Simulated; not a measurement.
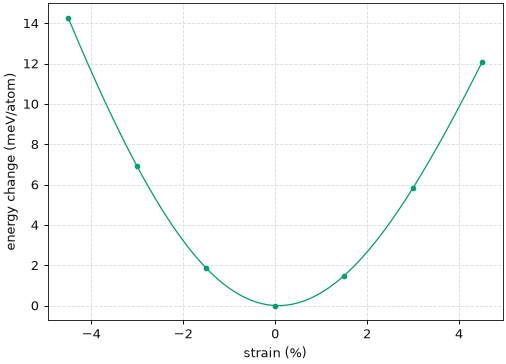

The plot gives the computed energy change against strain for Al, space group Fm-3m (No. 225).

Cell as given: a = 2.839 Å, b = 2.839 Å, c = 4.015 Å, α = 90.00°, β = 90.00°, γ = 90.00°; 2 atoms.

Computed with an electronic-structure code: energy, stress and cell of a relaxed crystal along a series of strains, atoms and what the cell freedom names relaxed within the symmetry; plane waves with PAW datasets, Γ-centred k mesh; energies extrapolated to zero smearing. Level: PBEsol, no spin polarisation.

wave cutoff 420 eV; k mesh 18×18×14; occupations Gaussian; smearing width 0.1 eV; strain kind stretch along c with a and b held; cell freedom cell held, only c stretched.

Does the undistorted structure sit at the bottom of the curve?

Answer. Yes: the energy rises on both sides of the starting structure, which is therefore a minimum along this path.

Is there a gap?

Answer. No, the levels on the k mesh show a metal at every point.

Keep in mind: given cell holds a small stress on this mesh.

Timing: 6 timed runs behind this (PBEsol single point; inputs of 2 atoms) needed 5.1 to 7.8 s of wall time each (median 5.4 s), on one thread of Arm Neoverse V1 or Intel Xeon Platinum 8488C (Sapphire Rapids). The hosts were shared, and the program was a development build.
